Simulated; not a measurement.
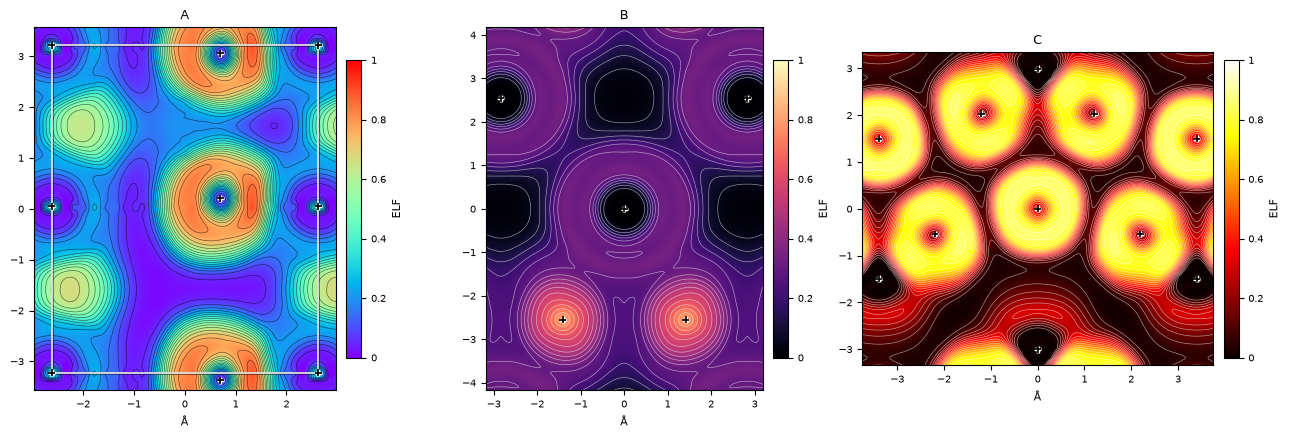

The electron localisation function of 3 systems, each on a plane through atoms (crosses mark nuclei in the plane).

Method: DFT PBE, scalar-relativistic, plane waves, PAW.

System 1: SnAu, the (110) plane of the conventional cell. Space group P6₃/mmc.

```yaml
crystal:
  lattice:
    - [4.41421, 0.00000, 0.00000]
    - [-2.20710, 3.82282, 0.00000]
    - [0.00000, 0.00000, 5.66981]
  atoms:
    - { symbol: Sn, position: [0.33333, 0.66667, 0.25000] }
    - { symbol: Sn, position: [0.66667, 0.33333, 0.75000] }
    - { symbol: Au, position: [0.00000, 0.00000, 0.00000] }
    - { symbol: Au, position: [0.00000, 0.00000, 0.50000] }
```

System 2: Ga7N8 (cell with a defect), the (011̄) plane of the calculation cell. Spin-polarised.

```yaml
crystal:
  lattice:
    - [0.00000, 0.00000, -5.24303]
    - [3.21843, -5.57448, 0.00000]
    - [-6.43686, 0.00000, 0.00000]
  atoms:
    - { symbol: Ga, position: [0.99756, 0.66905, 0.33912] }
    - { symbol: Ga, position: [0.99757, 0.16011, 0.83015] }
    - { symbol: Ga, position: [0.99757, 0.66900, 0.83014] }
    - { symbol: Ga, position: [0.50249, 0.33540, 0.16377] }
    - { symbol: Ga, position: [0.50246, 0.82733, 0.16376] }
    - { symbol: Ga, position: [0.50245, 0.33537, 0.67179] }
    - { symbol: Ga, position: [0.50220, 0.83272, 0.66646] }
    - { symbol: N, position: [0.56928, 0.16602, 0.33309] }
    - { symbol: N, position: [0.62767, 0.66738, 0.33578] }
    - { symbol: N, position: [0.62767, 0.16341, 0.83179] }
    - { symbol: N, position: [0.62766, 0.66735, 0.83178] }
    - { symbol: N, position: [0.13616, 0.35129, 0.14793] }
    - { symbol: N, position: [0.13615, 0.79561, 0.14792] }
    - { symbol: N, position: [0.13614, 0.35121, 0.70345] }
    - { symbol: N, position: [0.12737, 0.83273, 0.66649] }
```

System 3: YPO4, the (010) plane of the conventional cell. Space group I4₁/amd; changed on purpose from its base cell (volume × 0.94, shape and atoms relaxed); computed pressure about 9 GPa in this cell.

```cif
data_structure
_symmetry_space_group_name_H-M 'P 1'
_symmetry_Int_Tables_number 1
_cell_length_a 6.7998
_cell_length_b 6.7998
_cell_length_c 5.9890
_cell_angle_alpha 90.000
_cell_angle_beta 90.000
_cell_angle_gamma 90.000
_cell_volume 276.91
loop_
_atom_site_label
_atom_site_type_symbol
_atom_site_fract_x
_atom_site_fract_y
_atom_site_fract_z
_atom_site_occupancy
Y1 Y 0.00000 0.50000 0.25000 1
Y2 Y 0.50000 0.00000 0.75000 1
Y3 Y 0.00000 0.00000 0.00000 1
Y4 Y 0.50000 0.50000 0.50000 1
P1 P 0.00000 0.00000 0.50000 1
P2 P 0.50000 0.50000 0.00000 1
P3 P 0.50000 0.00000 0.25000 1
P4 P 0.00000 0.50000 0.75000 1
O1 O 0.00000 0.82251 0.33948 1
O2 O 0.50000 0.32251 0.83948 1
O3 O 0.67749 0.00000 0.08948 1
O4 O 0.17749 0.50000 0.58948 1
O5 O 0.00000 0.17749 0.33948 1
O6 O 0.50000 0.67749 0.83948 1
O7 O 0.32251 0.00000 0.08948 1
O8 O 0.82251 0.50000 0.58948 1
O9 O 0.50000 0.17749 0.41052 1
O10 O 0.00000 0.67749 0.91052 1
O11 O 0.17749 0.00000 0.66052 1
O12 O 0.67749 0.50000 0.16052 1
O13 O 0.00000 0.32251 0.91052 1
O14 O 0.50000 0.82251 0.41052 1
O15 O 0.32251 0.50000 0.16052 1
O16 O 0.82251 0.00000 0.66052 1
```

> Which map belongs to which system?

Panel A is system 2, Ga7N8: the plane holds Ga and N. Ga–N (1.93 Å): the ELF peaks at about 0.90 in the valence shell of N, 0.6 Å from its nucleus, and is about 0.50 at the midpoint. Panel B is system 1, SnAu: the plane holds Sn and Au. Au–Au (2.83 Å): the ELF is about 0.25 at the midpoint; no localised pair shows between them. Panel C is system 3, YPO4: the plane holds Y, P and O. P–O (1.54 Å): the ELF peaks at about 0.85 between the atoms: a shared but strongly polarised pair.

Wall times: PBE fixed-volume relaxation (12 atoms), 11 s on 4 threads; PBE cell relaxation (4 atoms), 27 s on 2 threads; PBE relaxation (15 atoms), 2 min on 2 threads. They ran on Intel Xeon 6975P-C (Granite Rapids). Launch command of the longest: `dft run input.yaml --threads 2 --pin off --max-ram 5120MiB --backend cpu --events-out ev --progress --plain --runs-dir out`. Each time covers all that its run computed. The hosts were shared, and the program was a development build.
